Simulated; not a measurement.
Here is a crystal structure:

```xyz
2
Lattice="2.8507 0.0000 0.0000 0.0000 2.8507 0.0000 0.0000 0.0000 2.7722" Properties=species:S:1:pos:R:3 pbc="T T T"
Be    2.8507    0.0000    0.0000
Pd    1.4254    1.4254    1.3861
```

Give a crystallographic description of this input.

Answer. Its composition is BePd. Strictly the space group is P4/mmm (No. 123, within 0.01 Å). It is a distorted form of a primitive cubic structure, space group Pm-3m (No. 221) within 0.25 Å: caesium chloride (CsCl, B2) type. Content of the cell: 1 Be, 1 Pd (Z = 1).

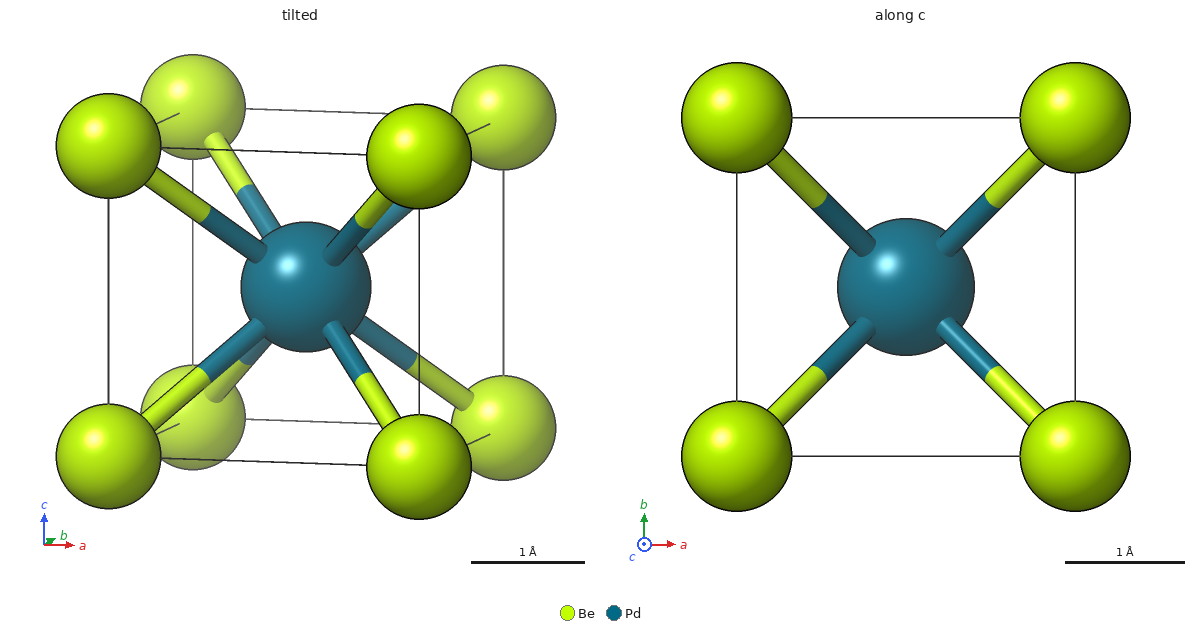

Ball-and-stick drawing of the structure, looking slightly off an axis and along the c axis. The wireframe shows the unit cell. Colours: beryllium green, palladium blue.

The structure comes from a structure based on an entry of the Crystallography Open Database. It was relaxed with DFT PBE, scalar-relativistic, plane waves, PAW under a constraint or pressure on the cell, so some stress remains.

The PBE cell relaxation behind this (2 atoms in its input) took 33 s on one thread (processor not recorded). The program was a development build.
